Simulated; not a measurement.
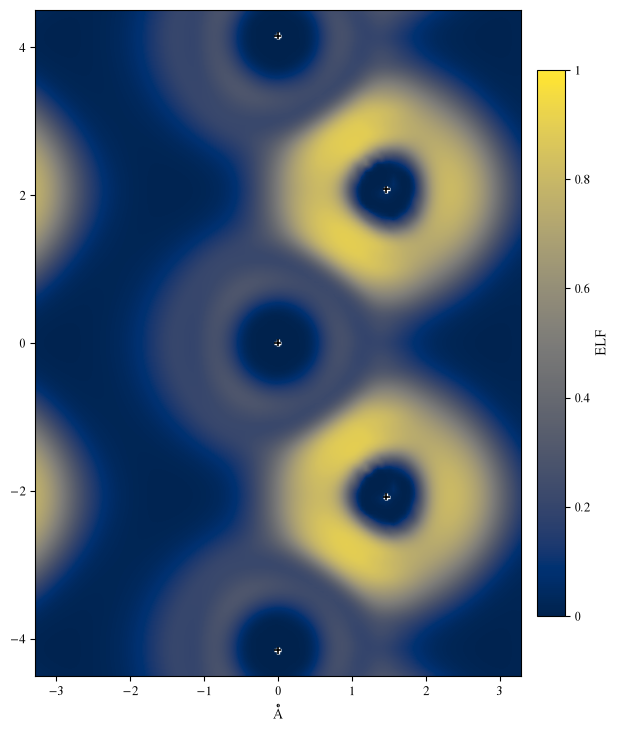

The electron localisation function on a plane through atoms (crosses mark nuclei in the plane).

Theory: DFT PBEsol, scalar-relativistic, plane waves, PAW.

Candidates:
A. InP, a = 5.88 Å, b = 5.88 Å, c = 5.88 Å, α = 90.00°, β = 90.00°, γ = 90.00°. Space group F-43m.
B. HgTe, a = 4.37 Å, b = 4.37 Å, c = 6.35 Å, α = 90.00°, β = 90.00°, γ = 90.00°. Space group I-4m2; changed on purpose from its base cell (strain -0.050 along x and y, -0.025 along z, atoms carried along); computed pressure about 7 GPa in this cell.

**Which candidate gave the map?**

Candidate A: InP on the (011) plane of the conventional cell, which holds In and P. In–P (2.55 Å): the ELF peaks at about 0.90 in the valence shell of P, 0.9 Å from its nucleus, and is about 0.55 at the midpoint.

Time and hardware: of two timed runs behind this (inputs of 2 atoms), the shorter took 15 s of wall time and the longer 28 s, on 1 to 2 threads of Arm Neoverse N1 or Intel Xeon at 2.7 GHz. The hosts were shared, and the program was a development build.
